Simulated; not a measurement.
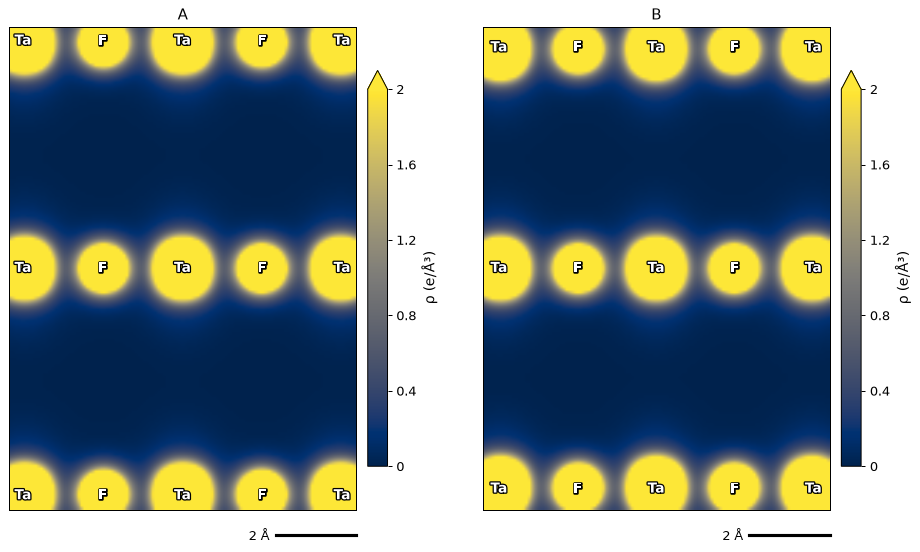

TaF$_{3}$. The valence electron density of two cells that differ in size and shape, on the (101) plane of each (indices in the axes of the calculation cell), at one length scale and on one colour scale; one has 14.6 and the other 15.8 Å³ an atom.

Space group P4/mmm.

The calculation used an electronic-structure code, DFT PBE, scalar-relativistic, plane waves, PAW.

**Which is the denser cell? Describe the effect of the change.**

Panel B is the smaller cell, by 7 % in volume. From the larger cell to the smaller, one Ta–F contact goes from 1.98 to 1.95 Å, and the density at its midpoint from 0.73 to 0.79 e/Å³; the pressure goes from 14 to 29 GPa.

Of two timed runs behind this (PBE single point; inputs of 4 atoms), the shorter needed 19 s of wall time and the longer 20 s, on one thread of Arm Neoverse V1. The hosts were shared with other jobs. The program was a development build.
